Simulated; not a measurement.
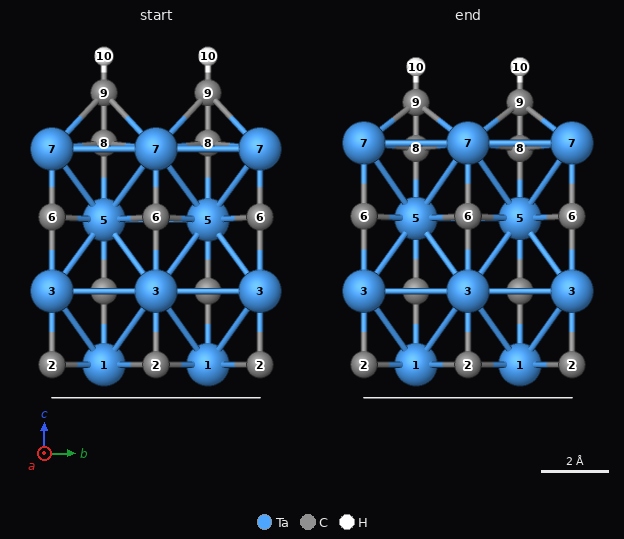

The structure of a slab of composition Ta₄HC₅ (cut from the Fm-3m phase) before (left) and after (right) a constrained relaxation, at one scale.

A ball-and-stick model of the 2 × 2 repeat of the cell, outlined in the plane, without the vacuum, seen along the a axis.

Case: CH put at a top C site. The slab is the (1 0 0) face of TaC with CH on it. 4 atoms are held fixed.

Computed with DFT PBEsol, scalar-relativistic, plane waves, PAW. Settings: plane-wave cutoff 420 eV; k-point mesh 9 × 9 × 1; occupations gaussian; smearing width 0.1 eV; no spin polarisation; dipole correction; atoms relaxed in a fixed cell; force threshold 0.03 eV/Å; at most 70 steps.

What changed between the two?

Answer. The largest move is that of the H atom, 0.32 Å along the normal (−c). Largest moves by element: H 0.32 Å, C 0.29 Å, Ta 0.18 Å. The cell stays as it was. Near-neighbour distances that change, for instance: C–Ta 2.795 → 2.537 Å, C–Ta 2.317 → 2.113 Å, C–Ta 2.054 → 2.210 Å, C–C 1.520 → 1.392 Å. Among the angles between lasting bonds that change: Ta–C–Ta 105.2° → 122.1°, Ta–C–Ta 85.4° → 94.2°, Ta–C–C 94.6° → 85.8°. The energy falls by 1.043 eV per cell of the calculation in 5 geometry steps. The largest force component left free by the constraints goes from 4.7 to 0.011 eV/Å. The run took 63 s on 2 threads of Arm Neoverse V2 (shared host), peak memory 0.55 GiB.

Limits of the set-up: the periodic images lie only 3.1 Å apart, so the values are limited by the cell's size.
